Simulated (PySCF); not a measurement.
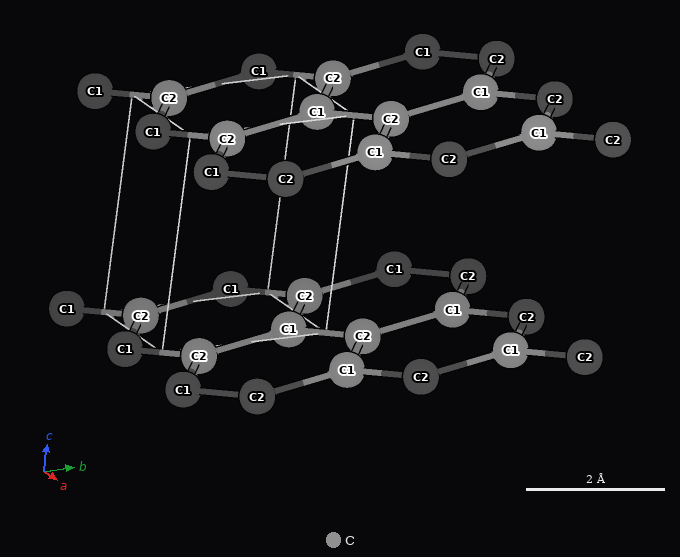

**Figure 1.** The structure as given in the input (ball-and-stick view of the reduced cell, repeated 2 × 2 × 1, seen slightly off an axis; neighbours outside the cell are drawn fainter; atoms are numbered from 1 in the order of the input). An atom can appear more than once, as a periodic image. Near neighbours in the periodic cell (some may lie outside the picture): C has 3 C at 1.42 Å.

Density-of-states run, with input and output: C (part 1 of 2)

C (C2/m, 2 atoms in the cell), computed with Kohn-Sham DFT of a periodic cell in Gaussian orbitals, PBEsol, DZVP-MOLOPT-SR/GTH-PBE, no spin polarisation (PySCF 2.14.0).

The structure derives from a Materials Project entry.

The program's output
```
Discarded 0 diffused primitive functions, 0 contracted functions

PySCF version 2.14.0

[INPUT] verbose = 4
[INPUT] num. atoms = 2
[INPUT] num. electrons = 8
[INPUT] charge = 0
[INPUT] spin (= nelec alpha-beta = 2S) = 0
[INPUT] symmetry False subgroup None
[INPUT] Mole.unit = A
[INPUT] Symbol           X                Y                Z      unit          X                Y                Z       unit  Magmom
[INPUT]  1 C     -0.669928992000   0.000000000000   3.502504175300 AA   -1.265982317786   0.000000000000   6.618773641463 Bohr   0.0
[INPUT]  2 C      3.545499975500   0.000000000000   0.000325903300 AA    6.700023928347   0.000000000000   0.000615867980 Bohr   0.0

nuclear repulsion = -7.95235816922264
number of shells = 6
number of NR pGTOs = 90
number of NR cGTOs = 26
basis = DZVP-MOLOPT-SR-GTH-q4
ecp = {}
lattice vectors  a1 [4.020052760, -2.321117415, 0.000000000]
                 a2 [4.020052760, 2.321117415, 0.000000000]
                 a3 [-2.606063909, 0.000000000, 6.619389509]
dimension = 3
low_dim_ft_type = None
Cell volume = 123.531
exp_to_discard = 0.02
rcut = 22.25045319935835 (nimgs = [6 6 4])
precision = 1e-08
pseudo = GTH-PBE-q4
ke_cutoff = 168
    = [29 29 43] mesh (36163 PWs)
[Cell] Point group symbol:  2/m
time reversal: False
k-points in IBZ                         weights
  0:  0.000000,  0.000000,  0.000000    1/1352
  1:  0.000000,  0.000000,  0.500000    1/1352
  2:  0.000000,  0.000000,  0.625000    2/1352
  3:  0.000000,  0.000000,  0.750000    2/1352
  4:  0.000000,  0.000000,  0.875000    2/1352
  5:  0.538462, -0.000000,  0.000000    4/1352
  6:  0.538462, -0.000000,  0.125000    4/1352
  7:  0.538462, -0.000000,  0.250000    4/1352
  8:  0.538462, -0.000000,  0.375000    4/1352
  9:  0.538462, -0.000000,  0.500000    4/1352
 10:  0.538462, -0.000000,  0.625000    4/1352
 11:  0.538462, -0.000000,  0.750000    4/1352
 12:  0.538462, -0.000000,  0.875000    4/1352
 13:  0.538462,  0.461538,  0.000000    2/1352
 14:  0.538462,  0.461538,  0.500000    2/1352
 15:  0.538462,  0.461538,  0.625000    4/1352
 16:  0.538462,  0.461538,  0.750000    4/1352
 17:  0.538462,  0.461538,  0.875000    4/1352
 18:  0.538462,  0.538462,  0.000000    2/1352
 19:  0.538462,  0.538462,  0.125000    2/1352
 20:  0.538462,  0.538462,  0.250000    2/1352
 21:  0.538462,  0.538462,  0.375000    2/1352
 22:  0.538462,  0.538462,  0.500000    2/1352
 23:  0.538462,  0.538462,  0.625000    2/1352
 24:  0.538462,  0.538462,  0.750000    2/1352
 25:  0.538462,  0.538462,  0.875000    2/1352
 26:  0.615385, -0.000000,  0.000000    4/1352
 27:  0.615385, -0.000000,  0.125000    4/1352
 28:  0.615385, -0.000000,  0.250000    4/1352
 29:  0.615385, -0.000000,  0.375000    4/1352
 30:  0.615385, -0.000000,  0.500000    4/1352
 31:  0.615385, -0.000000,  0.625000    4/1352
 32:  0.615385, -0.000000,  0.750000    4/1352
 33:  0.615385, -0.000000,  0.875000    4/1352
 34:  0.615385,  0.384615,  0.000000    2/1352
 35:  0.615385,  0.384615,  0.500000    2/1352
 36:  0.615385,  0.384615,  0.625000    4/1352
 37:  0.615385,  0.384615,  0.750000    4/1352
 38:  0.615385,  0.384615,  0.875000    4/1352
 39:  0.615385,  0.461538,  0.000000    4/1352
 40:  0.615385,  0.461538,  0.125000    4/1352
 41:  0.615385,  0.461538,  0.250000    4/1352
 42:  0.615385,  0.461538,  0.375000    4/1352
 43:  0.615385,  0.461538,  0.500000    4/1352
 44:  0.615385,  0.461538,  0.625000    4/1352
 45:  0.615385,  0.461538,  0.750000    4/1352
 46:  0.615385,  0.461538,  0.875000    4/1352
 47:  0.615385,  0.538462, -0.000000    4/1352
 48:  0.615385,  0.538462,  0.125000    4/1352
 49:  0.615385,  0.538462,  0.250000    4/1352
 50:  0.615385,  0.538462,  0.375000    4/1352
 51:  0.615385,  0.538462,  0.500000    4/1352
 52:  0.615385,  0.538462,  0.625000    4/1352
 53:  0.615385,  0.538462,  0.750000    4/1352
 54:  0.615385,  0.538462,  0.875000    4/1352
 55:  0.615385,  0.615385,  0.000000    2/1352
 56:  0.615385,  0.615385,  0.125000    2/1352
 57:  0.615385,  0.615385,  0.250000    2/1352
 58:  0.615385,  0.615385,  0.375000    2/1352
 59:  0.615385,  0.615385,  0.500000    2/1352
 60:  0.615385,  0.615385,  0.625000    2/1352
 61:  0.615385,  0.615385,  0.750000    2/1352
 62:  0.615385,  0.615385,  0.875000    2/1352
 63:  0.692308, -0.000000,  0.000000    4/1352
 64:  0.692308, -0.000000,  0.125000    4/1352
 65:  0.692308, -0.000000,  0.250000    4/1352
 66:  0.692308, -0.000000,  0.375000    4/1352
 67:  0.692308, -0.000000,  0.500000    4/1352
 68:  0.692308, -0.000000,  0.625000    4/1352
 69:  0.692308, -0.000000,  0.750000    4/1352
 70:  0.692308, -0.000000,  0.875000    4/1352
 71:  0.692308,  0.307692,  0.000000    2/1352
 72:  0.692308,  0.307692,  0.500000    2/1352
 73:  0.692308,  0.307692,  0.625000    4/1352
 74:  0.692308,  0.307692,  0.750000    4/1352
 75:  0.692308,  0.307692,  0.875000    4/1352
 76:  0.692308,  0.384615,  0.000000    4/1352
 77:  0.692308,  0.384615,  0.125000    4/1352
 78:  0.692308,  0.384615,  0.250000    4/1352
 79:  0.692308,  0.384615,  0.375000    4/1352
 80:  0.692308,  0.384615,  0.500000    4/1352
 81:  0.692308,  0.384615,  0.625000    4/1352
 82:  0.692308,  0.384615,  0.750000    4/1352
 83:  0.692308,  0.384615,  0.875000    4/1352
 84:  0.692308,  0.461538,  0.000000    4/1352
 85:  0.692308,  0.461538,  0.125000    4/1352
 86:  0.692308,  0.461538,  0.250000    4/1352
 87:  0.692308,  0.461538,  0.375000    4/1352
 88:  0.692308,  0.461538,  0.500000    4/1352
 89:  0.692308,  0.461538,  0.625000    4/1352
 90:  0.692308,  0.461538,  0.750000    4/1352
 91:  0.692308,  0.461538,  0.875000    4/1352
 92:  0.692308,  0.538462,  0.000000    4/1352
 93:  0.692308,  0.538462,  0.125000    4/1352
 94:  0.692308,  0.538462,  0.250000    4/1352
 95:  0.692308,  0.538462,  0.375000    4/1352
 96:  0.692308,  0.538462,  0.500000    4/1352
 97:  0.692308,  0.538462,  0.625000    4/1352
 98:  0.692308,  0.538462,  0.750000    4/1352
 99:  0.692308,  0.538462,  0.875000    4/1352
100:  0.692308,  0.615385,  0.000000    4/1352
101:  0.692308,  0.615385,  0.125000    4/1352
102:  0.692308,  0.615385,  0.250000    4/1352
103:  0.692308,  0.615385,  0.375000    4/1352
104:  0.692308,  0.615385,  0.500000    4/1352
105:  0.692308,  0.615385,  0.625000    4/1352
106:  0.692308,  0.615385,  0.750000    4/1352
107:  0.692308,  0.615385,  0.875000    4/1352
108:  0.692308,  0.692308,  0.000000    2/1352
109:  0.692308,  0.692308,  0.125000    2/1352
110:  0.692308,  0.692308,  0.250000    2/1352
111:  0.692308,  0.692308,  0.375000    2/1352
112:  0.692308,  0.692308,  0.500000    2/1352
113:  0.692308,  0.692308,  0.625000    2/1352
114:  0.692308,  0.692308,  0.750000    2/1352
115:  0.692308,  0.692308,  0.875000    2/1352
116:  0.769231, -0.000000,  0.000000    4/1352
117:  0.769231, -0.000000,  0.125000    4/1352
118:  0.769231, -0.000000,  0.250000    4/1352
119:  0.769231, -0.000000,  0.375000    4/1352
120:  0.769231, -0.000000,  0.500000    4/1352
121:  0.769231, -0.000000,  0.625000    4/1352
122:  0.769231, -0.000000,  0.750000    4/1352
123:  0.769231, -0.000000,  0.875000    4/1352
124:  0.769231,  0.230769,  0.000000    2/1352
125:  0.769231,  0.230769,  0.500000    2/1352
126:  0.769231,  0.230769,  0.625000    4/1352
127:  0.769231,  0.230769,  0.750000    4/1352
128:  0.769231,  0.230769,  0.875000    4/1352
129:  0.769231,  0.307692,  0.000000    4/1352
130:  0.769231,  0.307692,  0.125000    4/1352
131:  0.769231,  0.307692,  0.250000    4/1352
132:  0.769231,  0.307692,  0.375000    4/1352
133:  0.769231,  0.307692,  0.500000    4/1352
134:  0.769231,  0.307692,  0.625000    4/1352
135:  0.769231,  0.307692,  0.750000    4/1352
136:  0.769231,  0.307692,  0.875000    4/1352
137:  0.769231,  0.384615,  0.000000    4/1352
138:  0.769231,  0.384615,  0.125000    4/1352
139:  0.769231,  0.384615,  0.250000    4/1352
140:  0.769231,  0.384615,  0.375000    4/1352
141:  0.769231,  0.384615,  0.500000    4/1352
142:  0.769231,  0.384615,  0.625000    4/1352
143:  0.769231,  0.384615,  0.750000    4/1352
144:  0.769231,  0.384615,  0.875000    4/1352
145:  0.769231,  0.461538,  0.000000    4/1352
146:  0.769231,  0.461538,  0.125000    4/1352
147:  0.769231,  0.461538,  0.250000    4/1352
148:  0.769231,  0.461538,  0.375000    4/1352
149:  0.769231,  0.461538,  0.500000    4/1352
150:  0.769231,  0.461538,  0.625000    4/1352
151:  0.769231,  0.461538,  0.750000    4/1352
152:  0.769231,  0.461538,  0.875000    4/1352
153:  0.769231,  0.538462,  0.000000    4/1352
154:  0.769231,  0.538462,  0.125000    4/1352
155:  0.769231,  0.538462,  0.250000    4/1352
156:  0.769231,  0.538462,  0.375000    4/1352
157:  0.769231,  0.538462,  0.500000    4/1352
158:  0.769231,  0.538462,  0.625000    4/1352
159:  0.769231,  0.538462,  0.750000    4/1352
160:  0.769231,  0.538462,  0.875000    4/1352
161:  0.769231,  0.615385, -0.000000    4/1352
162:  0.769231,  0.615385,  0.125000    4/1352
163:  0.769231,  0.615385,  0.250000    4/1352
164:  0.769231,  0.615385,  0.375000    4/1352
165:  0.769231,  0.615385,  0.500000    4/1352
166:  0.769231,  0.615385,  0.625000    4/1352
167:  0.769231,  0.615385,  0.750000    4/1352
168:  0.769231,  0.615385,  0.875000    4/1352
169:  0.769231,  0.692308, -0.000000    4/1352
170:  0.769231,  0.692308,  0.125000    4/1352
171:  0.769231,  0.692308,  0.250000    4/1352
172:  0.769231,  0.692308,  0.375000    4/1352
173:  0.769231,  0.692308,  0.500000    4/1352
174:  0.769231,  0.692308,  0.625000    4/1352
175:  0.769231,  0.692308,  0.750000    4/1352
176:  0.769231,  0.692308,  0.875000    4/1352
177:  0.769231,  0.769231, -0.000000    2/1352
178:  0.769231,  0.769231,  0.125000    2/1352
179:  0.769231,  0.769231,  0.250000    2/1352
180:  0.769231,  0.769231,  0.375000    2/1352
181:  0.769231,  0.769231,  0.500000    2/1352
182:  0.769231,  0.769231,  0.625000    2/1352
183:  0.769231,  0.769231,  0.750000    2/1352
184:  0.769231,  0.769231,  0.875000    2/1352
185:  0.846154, -0.000000,  0.000000    4/1352
186:  0.846154, -0.000000,  0.125000    4/1352
187:  0.846154, -0.000000,  0.250000    4/1352
188:  0.846154, -0.000000,  0.375000    4/1352
189:  0.846154, -0.000000,  0.500000    4/1352
190:  0.846154, -0.000000,  0.625000    4/1352
191:  0.846154, -0.000000,  0.750000    4/1352
192:  0.846154, -0.000000,  0.875000    4/1352
193:  0.846154,  0.153846,  0.000000    2/1352
194:  0.846154,  0.153846,  0.500000    2/1352
195:  0.846154,  0.153846,  0.625000    4/1352
196:  0.846154,  0.153846,  0.750000    4/1352
197:  0.846154,  0.153846,  0.875000    4/1352
198:  0.846154,  0.230769,  0.000000    4/1352
199:  0.846154,  0.230769,  0.125000    4/1352
200:  0.846154,  0.230769,  0.250000    4/1352
201:  0.846154,  0.230769,  0.375000    4/1352
202:  0.846154,  0.230769,  0.500000    4/1352
203:  0.846154,  0.230769,  0.625000    4/1352
204:  0.846154,  0.230769,  0.750000    4/1352
205:  0.846154,  0.230769,  0.875000    4/1352
206:  0.846154,  0.307692, -0.000000    4/1352
207:  0.846154,  0.307692,  0.125000    4/1352
208:  0.846154,  0.307692,  0.250000    4/1352
209:  0.846154,  0.307692,  0.375000    4/1352
210:  0.846154,  0.307692,  0.500000    4/1352
211:  0.846154,  0.307692,  0.625000    4/1352
212:  0.846154,  0.307692,  0.750000    4/1352
213:  0.846154,  0.307692,  0.875000    4/1352
214:  0.846154,  0.384615,  0.000000    4/1352
215:  0.846154,  0.384615,  0.125000    4/1352
216:  0.846154,  0.384615,  0.250000    4/1352
217:  0.846154,  0.384615,  0.375000    4/1352
218:  0.846154,  0.384615,  0.500000    4/1352
219:  0.846154,  0.384615,  0.625000    4/1352
220:  0.846154,  0.384615,  0.750000    4/1352
221:  0.846154,  0.384615,  0.875000    4/1352
222:  0.846154,  0.461538,  0.000000    4/1352
223:  0.846154,  0.461538,  0.125000    4/1352
224:  0.846154,  0.461538,  0.250000    4/1352
225:  0.846154,  0.461538,  0.375000    4/1352
226:  0.846154,  0.461538,  0.500000    4/1352
227:  0.846154,  0.461538,  0.625000    4/1352
228:  0.846154,  0.461538,  0.750000    4/1352
229:  0.846154,  0.461538,  0.875000    4/1352
230:  0.846154,  0.538462, -0.000000    4/1352
231:  0.846154,  0.538462,  0.125000    4/1352
232:  0.846154,  0.538462,  0.250000    4/1352
233:  0.846154,  0.538462,  0.375000    4/1352
234:  0.846154,  0.538462,  0.500000    4/1352
235:  0.846154,  0.538462,  0.625000    4/1352
236:  0.846154,  0.538462,  0.750000    4/1352
237:  0.846154,  0.538462,  0.875000    4/1352
238:  0.846154,  0.615385, -0.000000    4/1352
239:  0.846154,  0.615385,  0.125000    4/1352
240:  0.846154,  0.615385,  0.250000    4/1352
241:  0.846154,  0.615385,  0.375000    4/1352
242:  0.846154,  0.615385,  0.500000    4/1352
243:  0.846154,  0.615385,  0.625000    4/1352
244:  0.846154,  0.615385,  0.750000    4/1352
245:  0.846154,  0.615385,  0.875000    4/1352
246:  0.846154,  0.692308, -0.000000    4/1352
247:  0.846154,  0.692308,  0.125000    4/1352
248:  0.846154,  0.692308,  0.250000    4/1352
249:  0.846154,  0.692308,  0.375000    4/1352
250:  0.846154,  0.692308,  0.500000    4/1352
251:  0.846154,  0.692308,  0.625000    4/1352
252:  0.846154,  0.692308,  0.750000    4/1352
253:  0.846154,  0.692308,  0.875000    4/1352
254:  0.846154,  0.769231, -0.000000    4/1352
255:  0.846154,  0.769231,  0.125000    4/1352
256:  0.846154,  0.769231,  0.250000    4/1352
257:  0.846154,  0.769231,  0.375000    4/1352
258:  0.846154,  0.769231,  0.500000    4/1352
259:  0.846154,  0.769231,  0.625000    4/1352
260:  0.846154,  0.769231,  0.750000    4/1352
261:  0.846154,  0.769231,  0.875000    4/1352
262:  0.846154,  0.846154,  0.000000    2/1352
263:  0.846154,  0.846154,  0.125000    2/1352
264:  0.846154,  0.846154,  0.250000    2/1352
265:  0.846154,  0.846154,  0.375000    2/1352
266:  0.846154,  0.846154,  0.500000    2/1352
267:  0.846154,  0.846154,  0.625000    2/1352
268:  0.846154,  0.846154,  0.750000    2/1352
269:  0.846154,  0.846154,  0.875000    2/1352
270:  0.923077,  0.000000, -0.000000    4/1352
271:  0.923077,  0.000000,  0.125000    4/1352
272:  0.923077,  0.000000,  0.250000    4/1352
273:  0.923077,  0.000000,  0.375000    4/1352
274:  0.923077,  0.000000,  0.500000    4/1352
275:  0.923077,  0.000000,  0.625000    4/1352
276:  0.923077,  0.000000,  0.750000    4/1352
277:  0.923077,  0.000000,  0.875000    4/1352
278:  0.923077,  0.076923, -0.000000    2/1352
279:  0.923077,  0.076923,  0.500000    2/1352
280:  0.923077,  0.076923,  0.625000    4/1352
281:  0.923077,  0.076923,  0.750000    4/1352
282:  0.923077,  0.076923,  0.875000    4/1352
283:  0.923077,  0.153846,  0.000000    4/1352
284:  0.923077,  0.153846,  0.125000    4/1352
285:  0.923077,  0.153846,  0.250000    4/1352
286:  0.923077,  0.153846,  0.375000    4/1352
287:  0.923077,  0.153846,  0.500000    4/1352
288:  0.923077,  0.153846,  0.625000    4/1352
289:  0.923077,  0.153846,  0.750000    4/1352
290:  0.923077,  0.153846,  0.875000    4/1352
291:  0.923077,  0.230769, -0.000000    4/1352
292:  0.923077,  0.230769,  0.125000    4/1352
293:  0.923077,  0.230769,  0.250000    4/1352
294:  0.923077,  0.230769,  0.375000    4/1352
295:  0.923077,  0.230769,  0.500000    4/1352
296:  0.923077,  0.230769,  0.625000    4/1352
297:  0.923077,  0.230769,  0.750000    4/1352
298:  0.923077,  0.230769,  0.875000    4/1352
299:  0.923077,  0.307692, -0.000000    4/1352
300:  0.923077,  0.307692,  0.125000    4/1352
301:  0.923077,  0.307692,  0.250000    4/1352
302:  0.923077,  0.307692,  0.375000    4/1352
303:  0.923077,  0.307692,  0.500000    4/1352
304:  0.923077,  0.307692,  0.625000    4/1352
305:  0.923077,  0.307692,  0.750000    4/1352
306:  0.923077,  0.307692,  0.875000    4/1352
```

The PySCF run behind this (2 atoms in its input) took 8.5 min (wall time) on 4 threads of Intel Xeon at 2.5 GHz (Skylake/Cascade Lake). The host was shared, so the time is rough.
